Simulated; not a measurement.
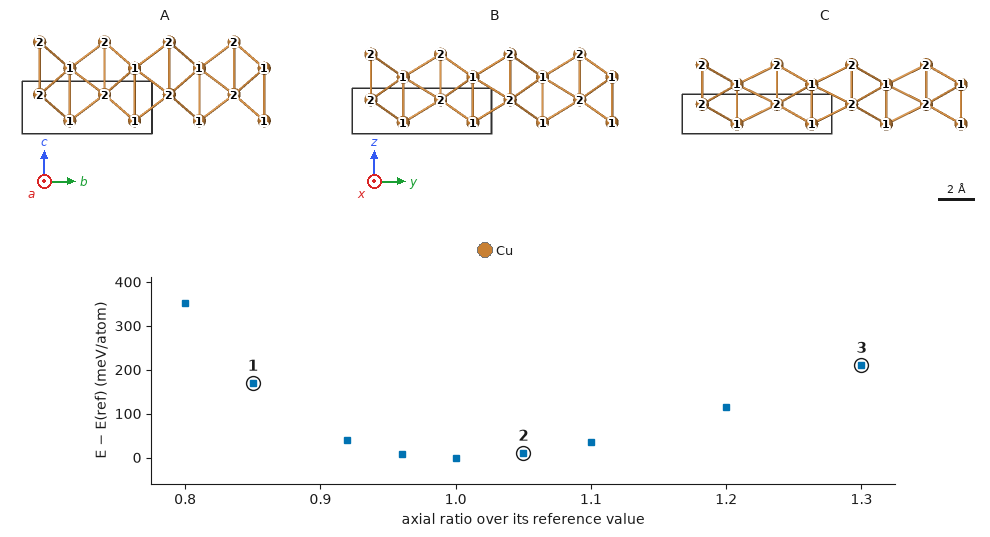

Solid Cu (Cmcm): the ratio of the cell's length along z to its lengths across, counted as 1 for the reference, is changed at fixed volume (a c/a path), with the atoms kept at their fractional coordinates. x, y and z are the Cartesian axes of the input. The frames are shuffled; the numbered points of the plot belong to them. Style: ball-and-stick. Shown: the conventional cell (2 times the calculation's cell), repeated 1 × 1 × 1 with one cell outlined, repeated 2 × 2 × 2 with one cell outlined, along the a axis. Lengths and directions refer to the drawn axes.

The calculation used DFT PBEsol, scalar-relativistic, plane waves, PAW. Set-up: plane-wave cutoff 420 eV; k-point mesh 22 × 22 × 22; occupations gaussian; smearing width 0.15 eV; no spin polarisation. Energies (free energies at the smearing named) are counted from the cell as listed in its source, which wasn't relaxed.

**Which frame belongs to which numbered point?**

Point 1 is frame C (the relative ratio 0.85, 169 meV/atom); 2 is frame B (the relative ratio 1.05, 10 meV/atom); 3 is frame A (the relative ratio 1.30, 210 meV/atom). Of the computed points the lowest is at the relative ratio 1.00, 0 meV/atom. At the ends of the scan the energy is 352 meV/atom (0.80) and 210 meV/atom (1.30). The unrelaxed reference is under a pressure of −1.5 GPa. The distortion keeps the space group Cmcm. At the relative ratio 1.30 the cell of the drawing goes a 2.437 → 2.233 Å, b 7.953 → 7.287 Å, c 2.475 → 2.949 Å.

Timing: 9 of the runs behind this (PBEsol single point; inputs of 2 atoms) took 50 to 83 s of wall time each (median 61 s), on one thread of Intel Xeon Platinum 8259CL (Skylake/Cascade Lake). Launch command: `dft run input.yaml --threads 1 --pin off --max-ram 2560MiB --backend cpu --events-out ev --progress --plain --runs-dir out`. The hosts were shared, and the program was a development build.
